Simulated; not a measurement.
## Electronic structure of SnO$_{2}$ in real space

Input

```
crystal:
  lattice:
    - [3.2514691359, 1.8772365809, 4.4537473212]
    - [-3.2514691359, 1.8772365809, 4.4537473212]
    - [0.0, -3.7544731617, 4.4537473212]
  atoms:
    - { symbol: Sn, position: [0.861181, 0.861181, 0.861181] }
    - { symbol: Sn, position: [0.365956, 0.365956, 0.866079] }
    - { symbol: Sn, position: [0.365956, 0.866079, 0.365956] }
    - { symbol: Sn, position: [0.866079, 0.365956, 0.365956] }
    - { symbol: O, position: [0.125994, 0.621031, 0.621031] }
    - { symbol: O, position: [0.621031, 0.125994, 0.621031] }
    - { symbol: O, position: [0.621031, 0.621031, 0.125994] }
    - { symbol: O, position: [0.608051, 0.608051, 0.608051] }
    - { symbol: O, position: [0.124863, 0.124863, 0.124863] }
    - { symbol: O, position: [0.104115, 0.104115, 0.609074] }
    - { symbol: O, position: [0.104115, 0.609074, 0.104115] }
    - { symbol: O, position: [0.609074, 0.104115, 0.104115] }
basis:
  ecutwfc: 420
kpoints:
  mp_grid: { grid: [6, 6, 6] }
hamiltonian:
  xc: pbe
  dispersion: d3bj
scf:
  occupations: { method: gaussian, width: 0.02 }
output:
  forces: true
  stress: true
  eigenvalues: true
  write_density: true
  write_potential: true
  elf: true
  volumetric_format: npy
relax:
  adjacent_minimum: "off"
  f_tol: 0.005
  max_steps: 80
  cell: { stress_tol: 0.05 }
```

Command:

```sh
dft run input.yaml --threads 4 --pin off --max-ram 9216MiB --backend cpu --events-out ev --progress --plain --runs-dir out
```

The fields are those of the relaxed geometry.

Space group R-3m; a cell that goes back to a database of computed crystals (as listed there, or changed since), not necessarily the ambient phase.

Theory: DFT PBE+D3(BJ), scalar-relativistic, plane waves, PAW.

The density is the valence pseudo-density of a PAW calculation; it isn't the true density close to the nuclei.

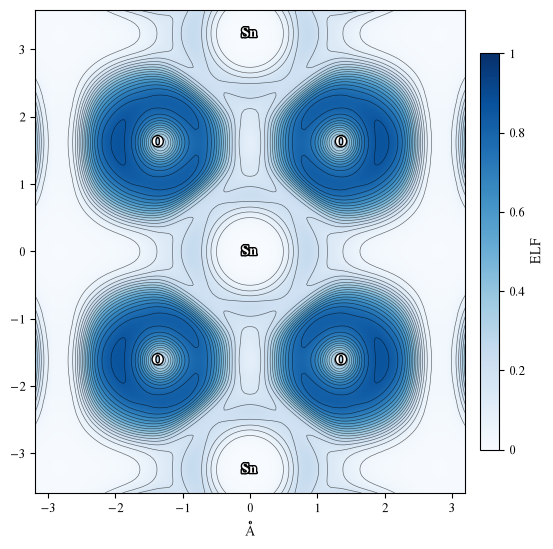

Figure 1. Electron localisation function on the (110) plane of the calculation cell.

> Interpret the plot.

Atoms in the plane: Sn and O. Sn–O (2.12 Å): the ELF peaks at about 0.80 in the valence shell of O, 0.6 Å from its nucleus, and is about 0.25 at the midpoint: no shared electron pair shows on this line. The ELF also peaks beside O, away from the bonds: lone-pair regions.

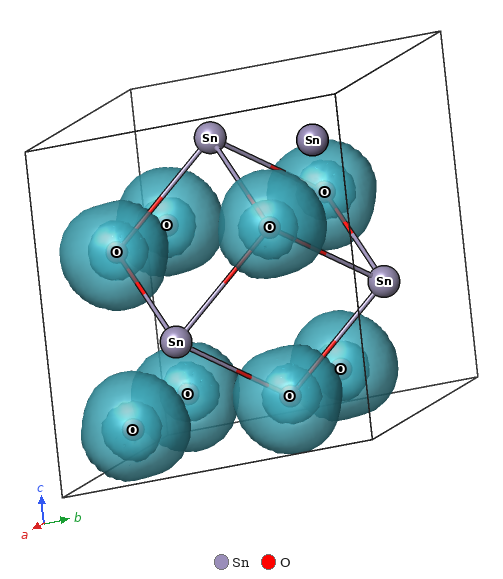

Figure 2. Isosurface of the ELF at 0.75 (cyan), seen slightly off an axis. Core shells and regions of very low density are left out. Sticks mark near contacts.

> Where are the electrons localised?

The ELF exceeds this value in eight regions wrapped around O (the valence shell of each), counted in one cell of 12 atoms. Any copies at cell faces, edges or corners count once.

> Metal or insulator at this level of theory?

It is gapped, with a Kohn–Sham gap of 1.6 eV on the k-point mesh (the band edges may lie off the mesh, which would make the gap smaller).

The PBE+D3(BJ) cell relaxation behind this (12 atoms in its input) needed 4.7 min on 4 threads of Intel Xeon at 2.5 GHz (Skylake/Cascade Lake), with a peak memory of 0.7 GiB. The host was shared, and the program was a development build.
